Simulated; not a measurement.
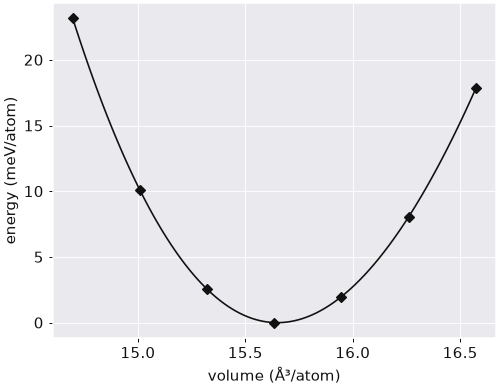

The picture above shows the energy against volume for TiAl₃, space group I4/mmm (No. 139).

Cell as given: a = 5.062 Å, b = 5.062 Å, c = 5.062 Å, α = 135.64°, β = 135.64°, γ = 64.53°; 4 atoms.

How it was computed, with an electronic-structure code: plane-wave DFT, no spin polarisation; energies at scaled volumes of the given cell, shape and fractions fixed, counted from the fit's minimum, third-order Birch-Murnaghan fit. Level: r2SCAN.

- k mesh: 10×10×10
- occupations: Fermi–Dirac
- smearing width: 0.05 eV
- potentials: built-in PAW
- wave cutoff: 500 eV
- density cutoff: 2000 eV

The numbers behind the figure:

| volume (Å³/atom) | energy (meV/atom) |
| --- | --- |
| 14.70 | 23.15 |
| 15.01 | 10.09 |
| 15.32 | 2.55 |
| 15.63 | 0.00 |
| 15.95 | 1.99 |
| 16.26 | 8.06 |
| 16.57 | 17.84 |

Note: shape and atomic fractions are frozen while scaling, which makes layered, chain and framework solids too stiff.

The r2SCAN equation of state behind this (4 atoms in its input) needed 58 s (wall time) on 2 threads of Arm Neoverse V2. The host was shared, and the program was a development build.
